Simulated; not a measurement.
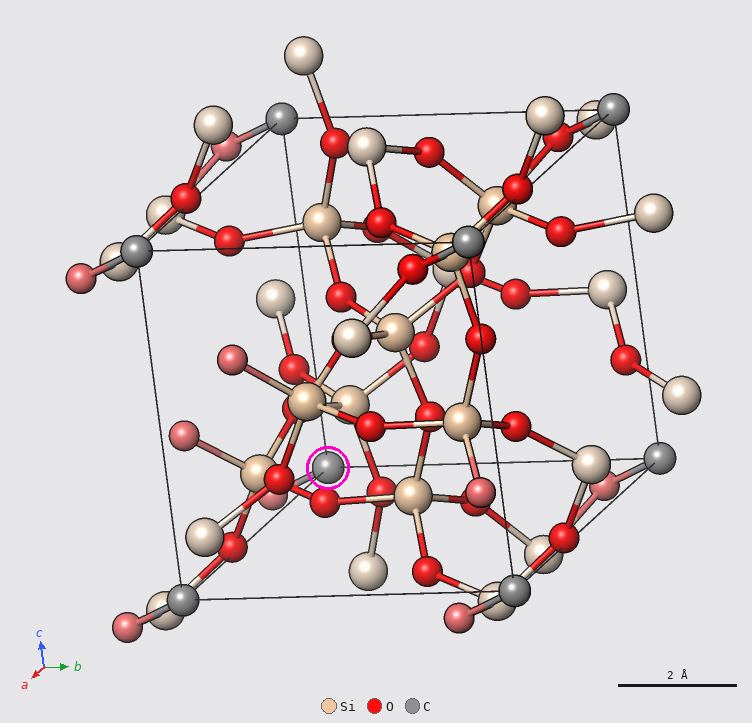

View slightly off an axis, drawn as a ball-and-stick model. The lines enclose the simulation cell; boundary atoms appear with their images. Periodic images bonded to atoms of the box are shown as well, in fainter colours.

The composition is Si$_{9}$CO$_{18}$.

Which atoms are bonded to Si?

Answer. Each Si has four O in a distorted tetrahedral arrangement at about 1.6 to 1.9 Å.

Which atom does the ring mark, and what are its neighbours?

Answer. It is the only carbon atom in the cell, bonded to one O at about 1.3 Å.

How far does the bonding extend?

Answer. The bonds build a three-dimensional framework.

Source of the structure: a structure listed in the Materials Project, repeated into a supercell with a point defect put in. The atoms were relaxed in a fixed cell with DFT PBE, scalar-relativistic, plane waves, PAW.

The PBE relaxation behind this (28 atoms in its input) took 2.7 min of wall time on 4 threads of Intel Xeon Platinum 8259CL (Skylake/Cascade Lake), with a peak memory of 1.1 GiB. The host was shared, so the time is rough. The program was a development build.
